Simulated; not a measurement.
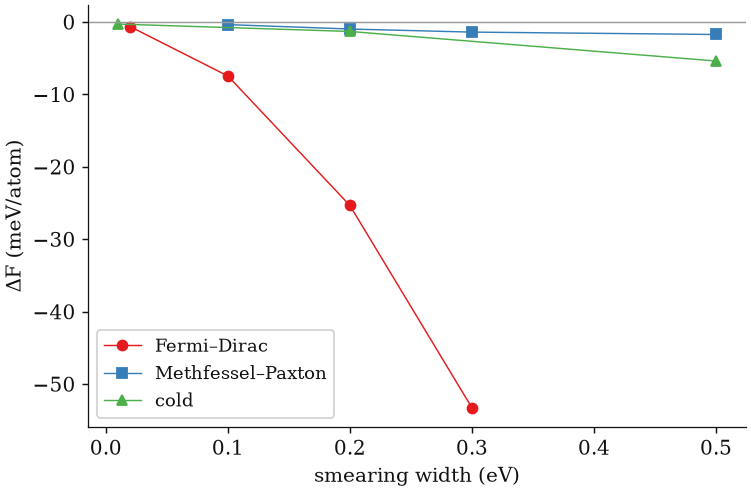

Free energy against smearing width for several smearing schemes.
The run: TaO2 (P4_2/mnm, 6 atoms in the cell), by the program, DFT PBE, scalar-relativistic, plane waves, PAW; cutoff 420 eV, 8×8×12 k-mesh.
ΔF is counted from the tetrahedron result.

Q: Which schemes tolerate a large width?

A: Fermi–Dirac smearing: −53 meV/atom at 0.3 eV. Methfessel–Paxton smearing: −1.7 meV/atom at 0.5 eV. Cold smearing: −5.4 meV/atom at 0.5 eV. Plain smearing lowers the free energy by a term of second order in the width; Methfessel–Paxton and cold smearing are built to cancel that term.

Run times: 12 timed runs behind this (PBE single point; inputs of 6 atoms) needed 10 to 15 s of wall time each (median 12 s), on one thread of Intel Xeon at 2.7 GHz. The hosts were shared with other jobs. The program was a development build.
